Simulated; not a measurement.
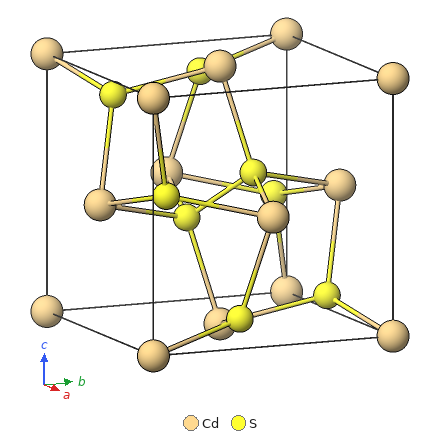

The system is CdS2 (Pa-3, No. 205; 12 atoms in the cell); the picture shows the reference structure. The energy is mapped over two homogeneous strains (x, y and z along the cube axes). The first coordinate is: engineering shear strain xz; the second: normal strain along z. Nothing is relaxed (fractional coordinates fixed). Grid: 7 × 7 points; 28 points were computed and 21 follow by symmetry. Points are written as (first, second). All energies are given in meV/atom relative to the lowest grid point. The band gap closes in part of the range. These are results of DFT LDA, scalar-relativistic, plane waves, PAW, not measurements. Settings: cutoff 420 eV, k-mesh 6×6×6, gaussian smearing 0.05 eV, no spin polarisation.

Its coordinates:

```
CELL_PARAMETERS angstrom
6.21054 0.00000 0.00000
0.00000 6.21054 0.00000
0.00000 0.00000 6.21054
ATOMIC_POSITIONS crystal
Cd 0.50000 0.50000 0.00000
Cd 0.50000 0.00000 0.50000
Cd 0.00000 0.50000 0.50000
Cd 0.00000 0.00000 0.00000
S 0.09636 0.90364 0.40364
S 0.90364 0.40364 0.09636
S 0.40364 0.09636 0.90364
S 0.59636 0.59636 0.59636
S 0.90364 0.09636 0.59636
S 0.09636 0.59636 0.90364
S 0.59636 0.90364 0.09636
S 0.40364 0.40364 0.40364
```

Range: engineering shear strain xz from −30 to 30 %; normal strain along z from −15 to 15 %.

Question: What will the energy surface look like?

Answer: The lowest grid point is at (0 %, 0 %). No other kind of well shows on this grid. The highest grid point, (−30 %, −15 %), lies 732 meV/atom above the lowest. Round the minimum the two coordinates are nearly uncoupled.

```tsv
normal strain along z ↓, engineering shear strain xz →	−30	−20	−10	0	10	20	30
15	295	196	131	109	131	196	295
10	270	156	81	56	81	156	270
5	264	132	45	16	45	132	264
0	286	134	34	0	34	134	286
−5	352	178	61	22	61	178	352
−10	487	287	152	106	152	287	487
−15	732	501	342	286	342	501	732
```

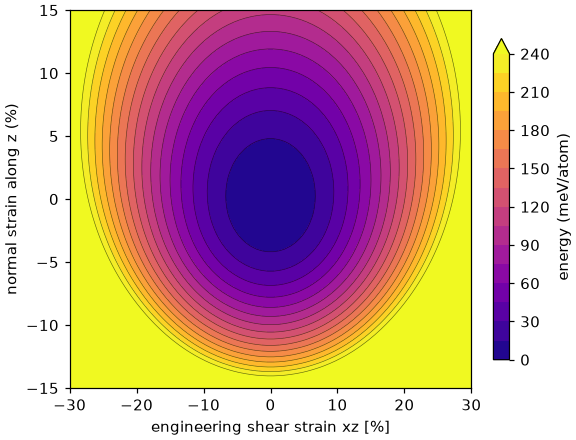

The picture shows filled contours, one colour for all values above the top of the scale. Between grid points the surface is interpolated.

Time for the 28 points that were run: 9.1 min on 4 threads of Arm Neoverse V2, on a shared host.
